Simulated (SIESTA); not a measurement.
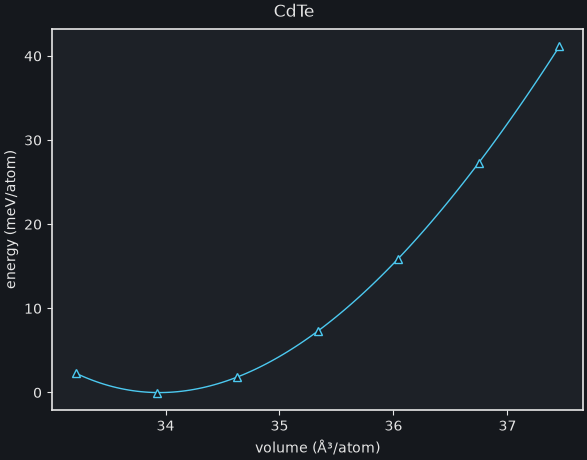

Plotted: energy against volume for CdTe, space group P6_3mc (No. 186).

The given structure:
```cif
data_structure
_symmetry_space_group_name_H-M 'P 1'
_symmetry_Int_Tables_number 1
_cell_length_a 4.6333
_cell_length_b 4.6333
_cell_length_c 7.6024
_cell_angle_alpha 90.000
_cell_angle_beta 90.000
_cell_angle_gamma 120.000
_cell_volume 141.34
loop_
_atom_site_label
_atom_site_type_symbol
_atom_site_fract_x
_atom_site_fract_y
_atom_site_fract_z
_atom_site_occupancy
Te1 Te 0.66667 0.33333 0.87464 1
Te2 Te 0.33333 0.66667 0.37464 1
Cd1 Cd 0.66667 0.33333 0.50036 1
Cd2 Cd 0.33333 0.66667 0.00036 1
```

Computed with SIESTA 5.4.2: DFT in numerical atomic orbitals with pseudopotentials, no spin polarisation; energies at scaled volumes of the given cell, shape and fractions fixed, counted from the fit's minimum, third-order Birch-Murnaghan fit. Level: PBEsol.

```csv
setting,value
k mesh,7×7×4
occupations,Fermi–Dirac
smearing width,0.05 eV
potentials,"PseudoDojo 0.4 standard, converted to PSML, two zetas on semicore shells"
program settings,"basis DZP, mesh cutoff 800 Ry"
```

This calculation gives: equilibrium volume 33.95 Å³/atom and bulk modulus 44.7 GPa.

Now Cd is replaced by Mg on all its sites, which gives MgTe in the same structure. How do these quantities change?

The equilibrium volume hardly changes (33.95 and 33.86 Å³/atom) and the bulk modulus falls from 44.7 to 35.6 GPa (−20 %).

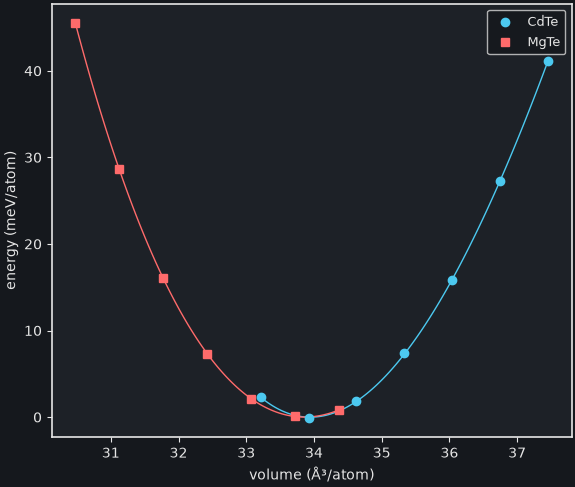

The two results together.

For both, limits of the calculation: mulliken charges of long orbitals; the atomic fractions, and in a volume scan the shape, are frozen while scaling, which makes layered, chain and framework solids too stiff.

V0 and the bulk modulus come from third-order Birch–Murnaghan fits.

Of two timed runs behind this (PBEsol equation of state; inputs of 4 atoms), the shorter took 5.1 min of wall time and the longer 6.4 min, on one thread of Arm Neoverse V1. The hosts were shared, so the times are rough.
